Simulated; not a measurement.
Cell and atoms:

```
CELL_PARAMETERS angstrom
2.79814 0.00000 0.00000
-1.39907 2.42326 0.00000
0.00000 0.00000 7.40234
ATOMIC_POSITIONS crystal
W 0.00000 0.00000 0.00000
W 0.66667 0.33333 0.33333
W 0.33333 0.66667 0.66667
```

Characterise the structure given above.

Answer. The element is tungsten. Space group R-3m (No. 166), lattice rhombohedral (trigonal R). The cell holds three atoms. The coordination shell of W holds twelve W in a cuboctahedral arrangement at 2.80 to 2.95 Å. The bonds build a three-dimensional framework.

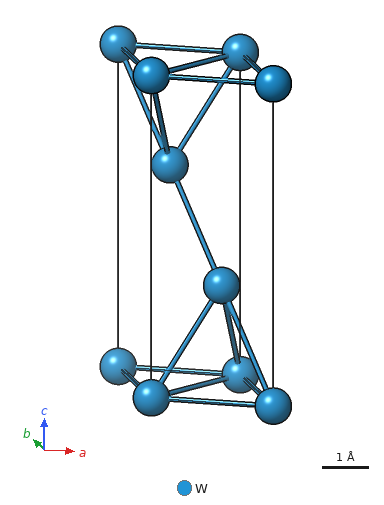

A ball-and-stick picture of a crystal structure, seen slightly off an axis. The wireframe shows the conventional unit cell. Colours: tungsten blue.

The initial geometry was a structure as deposited in the Crystallography Open Database. The cell was then strained or its atoms displaced on purpose. The program was used for an electronic-structure calculation on it.

At this level of theory the run's own cell isn't at rest (stretched, at -12 GPa), so its distances can differ from those at equilibrium, the more so the softer the solid.

A run of the PBEsol single point behind this took 26 s (wall time) on one thread of Intel Xeon at 2.5 GHz (Skylake/Cascade Lake), with a peak memory of 0.47 GiB. The host was shared, so the time is rough. The program was a development build.
